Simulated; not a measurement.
A series of calculations on Ti

Part 1: Relaxation

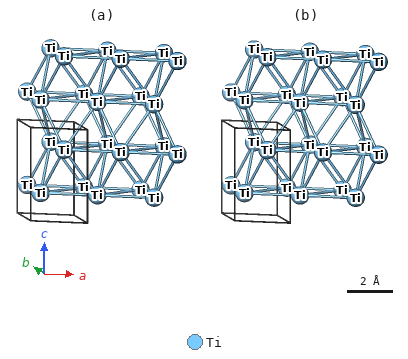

The structure of crystalline Ti (set up in P6_3/mmc) before (left) and after (right) a relaxation, at one scale.

A ball-and-stick model of the cell of the calculation, repeated 3 × 2 × 2 with one cell outlined, seen slightly off an axis.

Case: relaxed at 60 GPa.

All numbers below come from DFT PBE, scalar-relativistic, plane waves, PAW.

Input file:
```yaml
crystal:
  lattice:
    - [2.6789480923, 0.0, 0.0]
    - [-1.3394740461, 2.3200371034, 0.0]
    - [0.0, 0.0, 4.2634477507]
  atoms:
    - { symbol: Ti, position: [0.3333333333, 0.6666666667, 0.25] }
    - { symbol: Ti, position: [0.6666666667, 0.3333333333, 0.75] }
basis:
  ecutwfc: 420
kpoints:
  mp_grid: { grid: [18, 18, 10] }
hamiltonian:
  xc: pbe
scf:
  occupations: { method: gaussian, width: 0.1 }
output:
  forces: true
  stress: true
  eigenvalues: true
relax:
  adjacent_minimum: "off"
  f_tol: 0.008
  max_steps: 50
  cell: { stress_tol: 0.08, p_target: 60.0 }
```

Run as
```bash
dft run input.yaml --threads 1 --pin off --max-ram 2560MiB --backend cpu --events-out ev --progress --plain --runs-dir out
```

> Describe what moved and what it gained.

No atom moves by more than 0.005 Å relative to the cell. The drawn cell changes as follows: a = b 2.679 → 2.627 Å (−1.9 %), c 4.263 → 4.239 Å (−0.6 %); the volume changes by −4.4 %. Among the contacts that change: Ti1–Ti1 2.679 → 2.627 Å, Ti1–Ti2 2.634 → 2.607 Å. The space group stays P6_3/mmc (No. 194). The energy rises by 194 meV per atom in 4 accepted moves (5 points after the start). With the target pressure of 60 GPa, the enthalpy E + pV changes by −21.6 meV per atom. All forces vanish by symmetry, so only the cell relaxes. Pressure: 48.35 GPa at the start and 60.06 GPa at the end. At 1 point the geometry stayed and the basis and grid were re-selected for the new cell (energy shift of 0.2 meV per atom at most each time).

Part 2: Relaxation

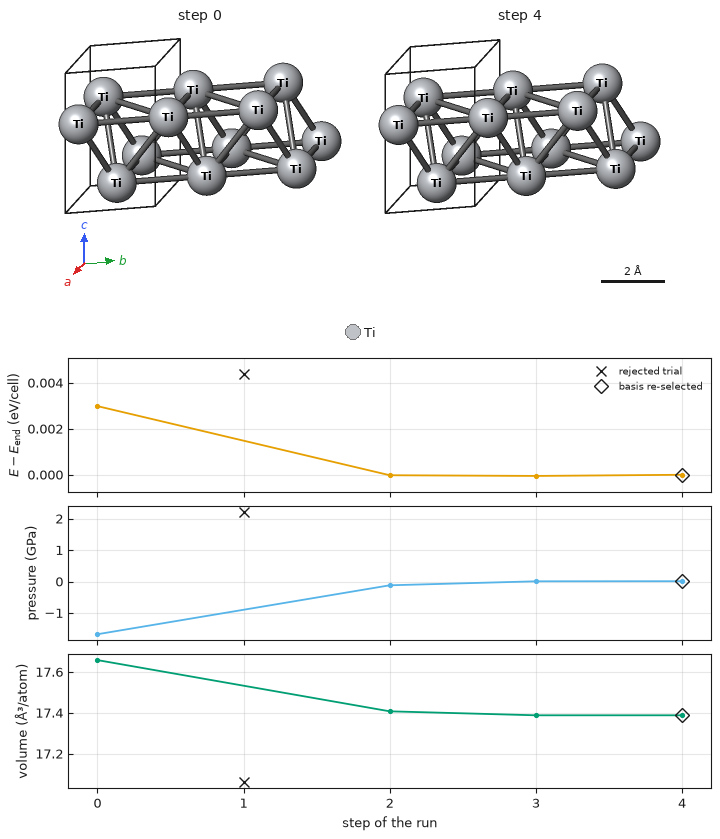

First and last geometry of a relaxation of a crystal of Ti (set up in P6_3/mmc), with the history of the run. A ball-and-stick model of the cell of the calculation, repeated 2 × 3 × 1 with one cell outlined, seen slightly off an axis.

Computed with DFT PBE, scalar-relativistic, plane waves, PAW.

Input file:
```yaml
crystal:
  lattice:
    - [2.9499978604, 0.0, 0.0]
    - [-1.4749989302, 2.5547730882, 0.0]
    - [0.0, 0.0, 4.686]
  atoms:
    - { symbol: Ti, position: [0.3333333333, 0.6666666667, 0.25] }
    - { symbol: Ti, position: [0.6666666667, 0.3333333333, 0.75] }
basis:
  ecutwfc: 420
kpoints:
  mp_grid: { grid: [18, 18, 10] }
hamiltonian:
  xc: pbe
scf:
  occupations: { method: gaussian, width: 0.1 }
output:
  forces: true
  stress: true
  eigenvalues: true
relax:
  adjacent_minimum: "off"
  f_tol: 0.005
  max_steps: 80
  cell: { stress_tol: 0.05 }
```

Launched with:
```bash
dft run input.yaml --threads 1 --pin off --max-ram 2560MiB --backend cpu --events-out ev --progress --plain --runs-dir out
```

Read the history and describe the run.

It converged. The atoms keep their places relative to the cell (all moves are under 0.005 Å). The drawn cell changes as follows: a = b 2.950 → 2.938 Å (−0.4 %), c 4.686 → 4.651 Å (−0.8 %); the volume changes by −1.5 %. Near-neighbour distances that change, for instance: Ti1–Ti2 2.897 → 2.878 Å, Ti1–Ti1 2.950 → 2.938 Å. The space group stays P6_3/mmc (No. 194). The energy falls by 3.0 meV per cell of the calculation in 2 accepted moves (4 points after the start). All forces vanish by symmetry, so only the cell relaxes. The pressure goes from −1.67 to 0.01 GPa. The line search rejected the trial step at point 1 of the run, counted from 0. The SCF was repeated once at an unchanged geometry on a basis and grid sized afresh for the cell, which shifted the energy by 0.1 meV per cell of the calculation at most.

```csv
step,"E − E(0), meV/atom","pressure, GPa","volume, Å³/atom",note
0,0.00,-1.67,17.658,
1,0.70,2.21,17.060,rejected
2,-1.50,-0.12,17.408,
3,-1.52,0.01,17.388,
4,-1.49,0.01,17.388,"same geometry, new basis"
```

Part 3: A change

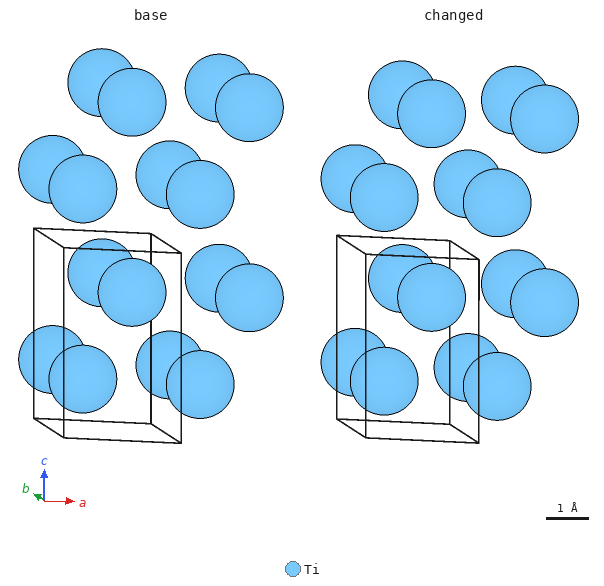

Left: crystalline Ti (set up in P6_3/mmc). Right: the same structure after one change, at the same scale. The picture is a spheres-only view of the cell of the calculation, repeated 2 × 2 × 2 with one cell outlined, seen slightly off an axis.

Level of theory: DFT PBE, scalar-relativistic, plane waves, PAW. Set-up: plane-wave cutoff 420 eV; k-point mesh 18 × 18 × 10; occupations gaussian; smearing width 0.1 eV; no spin polarisation.

The crystal is put under a hydrostatic pressure of 15 GPa. Cell and atoms are relaxed at that pressure.

And its effect?

Answer. The energy rises by 77.9 meV per atom. The pressure goes from 0.0 to 15.0 GPa. The drawn cell changes as follows: a = b 2.938 → 2.830 Å (−3.7 %), c 4.651 → 4.491 Å (−3.4 %); the volume changes by −10.4 %. The atoms keep their places relative to the cell (all moves are under 0.005 Å). Among the bonded contacts that change: Ti–Ti 2.938 → 2.830 Å, Ti–Ti 2.878 → 2.777 Å. The space group stays P6_3/mmc (No. 194).

Part 4: Series

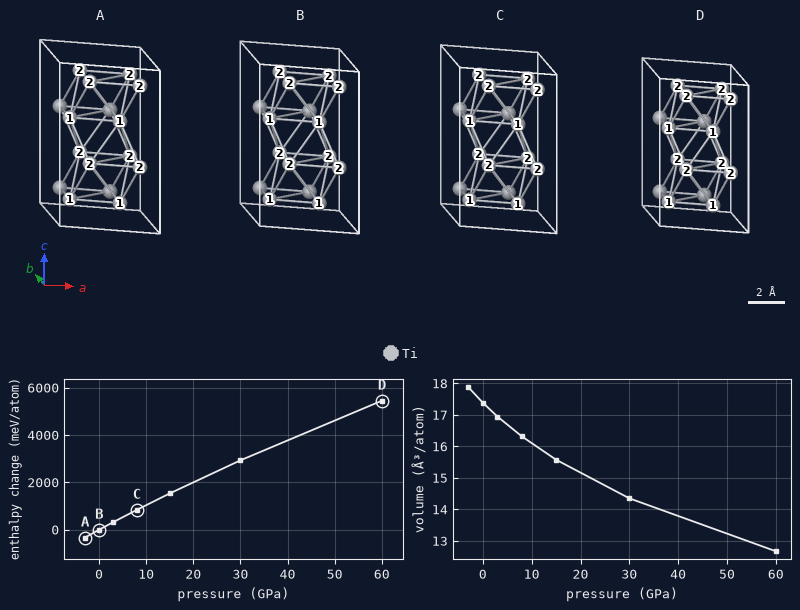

Members of a series of calculations on crystalline Ti (set up in P6_3/mmc), marked on the first curve. A ball-and-stick model of the cell of the calculation, repeated to show the pattern, seen slightly off an axis.

The calculation used an electronic-structure code, DFT PBE, scalar-relativistic, plane waves, PAW. (plane-wave cutoff 420 eV; k-point mesh 18 × 18 × 10; occupations gaussian; smearing width 0.1 eV; no spin polarisation)

Question: How does the crystal respond to pressure?

Answer: The structure is relaxed at several pressures. A (pressure −3.0 GPa): enthalpy change −330 meV/atom, volume 17.89 Å³ per atom. B (pressure 0.0 GPa): enthalpy change 0.0 meV/atom, volume 17.39 Å³ per atom. C (pressure 8.0 GPa): enthalpy change 840 meV/atom, volume 16.32 Å³ per atom. D (pressure 60.0 GPa): enthalpy change 5454 meV/atom, volume 12.67 Å³ per atom. The rest compares A with D. The drawn cell changes as follows: a = b 5.935 → 5.255 Å (−11.5 %), c 9.382 → 8.479 Å (−9.6 %); the volume changes by −29.2 %. Near-neighbour distances before and after: Ti–Ti 2.967 → 2.627 Å, Ti–Ti 2.905 → 2.607 Å.

Time and hardware: 7 of the runs behind this (inputs of 2 atoms) took 18 to 36 s of wall time each (median 23 s), on one thread of Arm Neoverse V1 or Arm Neoverse V2. Of these: PBE cell relaxation, 36 s. The hosts were shared with other jobs. The program was a development build.
